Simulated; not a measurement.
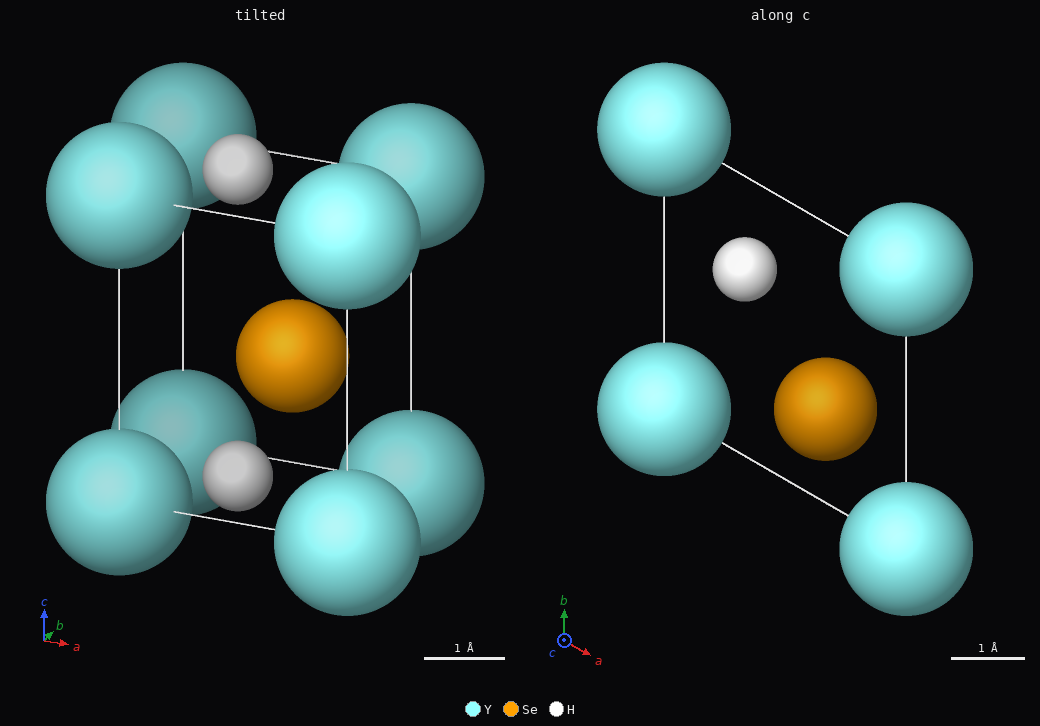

YHSe, space group P-6m2 (No. 187), a = 3.841 Å, b = 3.841 Å, c = 3.916 Å, α = 90.00°, β = 90.00°, γ = 120.00°. Shown here is a spheres-only view of the crystal, taken slightly off an axis and along the c axis. Lines trace the edges of the conventional unit cell. This one geometry was run with four functionals. The cell is a structure listed in the Materials Project. It needn't be the stable form of this composition.

Alike in all runs: unnamed code; potentials built-in PAW; cutoff 420 eV; k mesh 5 × 5 × 4 on the run's cell of 3 atoms; occupations fermi-dirac, width 0.05 eV; no spin polarisation; no spin-orbit coupling.

```tsv
level	pressure (GPa)	gap (eV)
PBE0	-0.8	2.94
HSE06	-0.9	2.30
LDA	?	?
PBEsol	-3.3	1.40
```

> Fill in the row of LDA.

Pressure -5.5 GPa; gap 1.36 eV. That is the lowest pressure of all.

> Order the levels by the equilibrium volume that these pressures point to, smallest first.

LDA (-5.5 GPa), PBEsol (-3.3 GPa), HSE06 (-0.9 GPa), PBE0 (-0.8 GPa). A higher pressure at one volume points to a larger equilibrium volume, as long as the bulk moduli are alike; rows a few tenths of a GPa apart can't be told apart.

Gaps are the least found on the k-mesh or band path.

Caveat: rows whose functional differs from that of their potentials carry a shift in pressure and volume, which can reorder them.

Wall-clock times with 3 atoms in the input: PBEsol band structure, 3.9 s; LDA band structure, 5.8 s; PBE0 band structure, 2.8 min; HSE06 band structure, 2.9 min. They ran on 2 threads of Arm Neoverse V1. Launch command: `dft run input.yaml --threads 2 --pin off --max-ram 5632MiB --backend cpu --events-out ev --progress --plain --runs-dir out`. This isn't a like-for-like benchmark. The hosts were shared, and the program was a development build.
